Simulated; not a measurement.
The coordinates of a crystal:

```
CELL_PARAMETERS angstrom
6.04300 0.00000 0.00000
0.00000 3.57095 0.00000
-0.07742 0.00000 4.21107
ATOMIC_POSITIONS crystal
Al 0.33482 0.00000 0.74840
Al 0.66518 0.00000 0.25160
N 0.34786 0.00000 0.25282
N 0.65214 0.00000 0.74718
Al 0.83482 0.50000 0.74840
Al 0.16518 0.50000 0.25160
N 0.84786 0.50000 0.25282
N 0.15214 0.50000 0.74718
```

Say what kind of structure these coordinates give.

Formula: AlN. The atoms follow space group C2/m (No. 12); the Bravais lattice is base-centred monoclinic. Counting shared atoms by their share gives 4 Al, 4 N, or 8 atoms. The neighbours of Al are five N in a distorted trigonal bipyramidal arrangement at 1.92 to 2.12 Å. The neighbours of N are five Al in a distorted trigonal bipyramidal arrangement at 1.92 to 2.12 Å. The bonds build a three-dimensional framework.

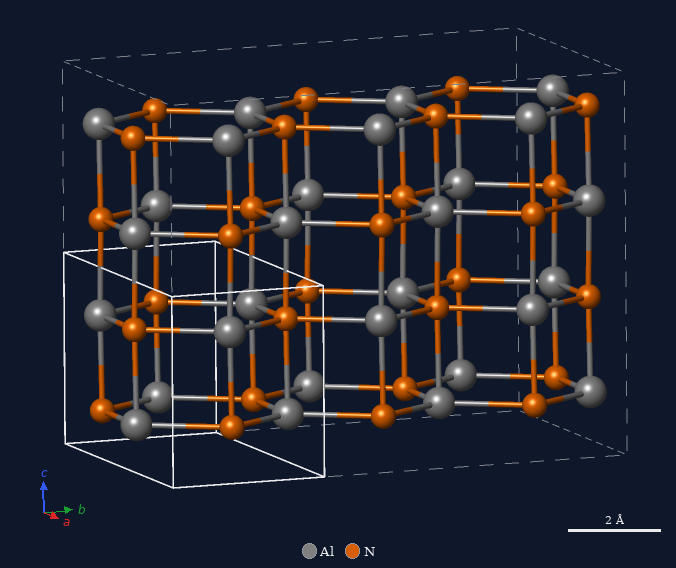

Drawn in the ball-and-stick manner and seen slightly off an axis. The structure is repeated 1×3×2 times; solid lines mark one conventional unit cell. Colours: aluminium grey, nitrogen orange.

Origin of the cell: a structure listed in the Materials Project. The cell was then strained or its atoms displaced on purpose. The program was used for an electronic-structure calculation on it.

At this level of theory the cell isn't at rest (stretched, at -19 GPa and force components up to 1.3 eV/Å), so its distances can differ from those at equilibrium, the more so the softer the solid.

The PBE single point behind this (4 atoms in its input) took 6.2 s on one thread (processor not recorded). The program was a development build.
